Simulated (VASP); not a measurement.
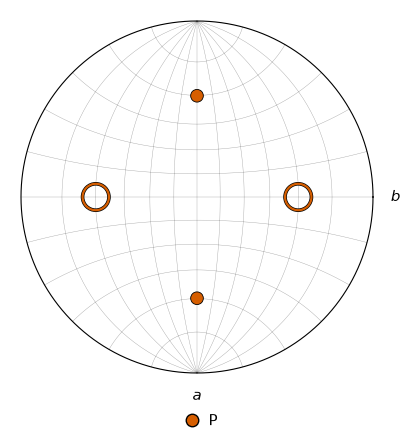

For LaCo₂P₂, a cell listed in the Materials Project, as set up for an electronic-structure calculation: directions from one cobalt atom at (1/2, 0, 1/4) to its bonded neighbours, in stereographic projection down c (filled: above the plane of the page or in it, open: below). Symmetry computed with spglib at a tolerance of 0.002 Å; standard conventional cell.

Neighbours are counted up to 2.81 Å for P; other elements are left out.

```
CELL_PARAMETERS angstrom
3.80038 0.00000 0.00000
0.00000 3.80038 0.00000
0.00000 0.00000 11.01410
ATOMIC_POSITIONS crystal
La 0.00000 0.00000 0.00000
Co 0.50000 0.00000 0.25000
Co 0.00000 0.50000 0.25000
P 0.50000 0.50000 0.14965
P 0.00000 0.00000 0.35035
La 0.50000 0.50000 0.50000
Co 0.00000 0.50000 0.75000
Co 0.50000 0.00000 0.75000
P 0.00000 0.00000 0.64965
P 0.50000 0.50000 0.85035
```

### How many neighbours are there, and at what angles?

4: 4 P at 2.20 Å. Angles between bonds: 105° (4×), 120° (2×).

### What is the site's symmetry in the crystal?

Point group -42m (D2d), order 8: one −4 axis, two twofold axes, two mirror planes. In I4/mmm, No. 139 this is Wyckoff position 4d.

The PBE single point behind this (5 atoms in its input) needed 11 min (wall time) on one MPI rank of Intel Xeon Platinum 8559C (Emerald Rapids). Launch command: `mpirun -np 1 vasp_std > vasp.out`. The host was shared, so the time is rough.
